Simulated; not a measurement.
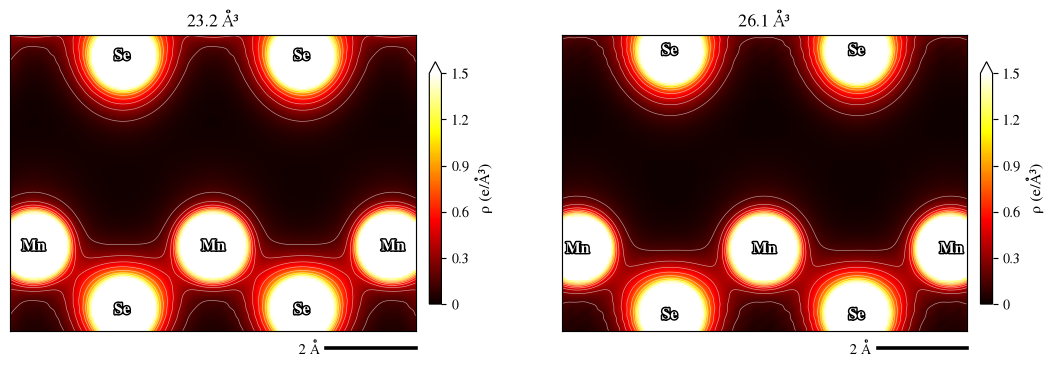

MnSe. The valence charge density (pseudo) of cells scaled evenly to different volumes (given per atom above each panel), on the (011̄) plane of each (indices in the axes of the cell below), at one length scale and on one colour scale.

Spin-polarised.

Theory: Kohn-Sham DFT of a periodic cell, PBE, built-in PAW.

The largest cell:

```
Se Mn
1.0
     0.00000    2.96707    2.96707
     2.96707    0.00000    2.96707
     2.96707    2.96707    0.00000
Se Mn
1 1
Direct
  0.75000 0.75000 0.75000
  0.00000 0.00000 0.00000
```

| volume (Å³/atom) | Mn–Se contact in the plane (Å) | ρ at its midpoint (e/Å³) | pressure (GPa) | largest moment (μB) | 
| --- | --- | --- | --- | --- |
| 23.16 | 2.469 | 0.464 | 5.8 | 4.06 | 
| 24.64 | 2.520 | ? | ? | ? | 
| 26.12 | 2.570 | 0.395 | −0.1 | 4.30 | 

Q: Estimate the missing row, and compare with the calculation.

A: Over the known rows ln ρ falls by 1.59 per Å of Mn–Se distance (the line through the two), which gives 0.428 e/Å³ at 2.520 Å; the calculation gives 0.428 e/Å³. For the pressure, a straight line in volume between the neighbouring rows gives 2.9 GPa; the calculation gives 2.6. For the largest moment, a straight line in volume between the neighbouring rows gives 4.18 μB; the calculation gives 4.20.

Run times: 3 timed runs behind this (PBE single point; inputs of 2 atoms) took 8 to 8.7 s of wall time each, on one thread of Intel Xeon at 2.3 GHz. Launch command: `dft run input.yaml --threads 1 --pin off --max-ram 3584MiB --backend cpu --events-out ev --progress --plain --runs-dir out`. The hosts were shared, so the times are rough. The program was a development build.
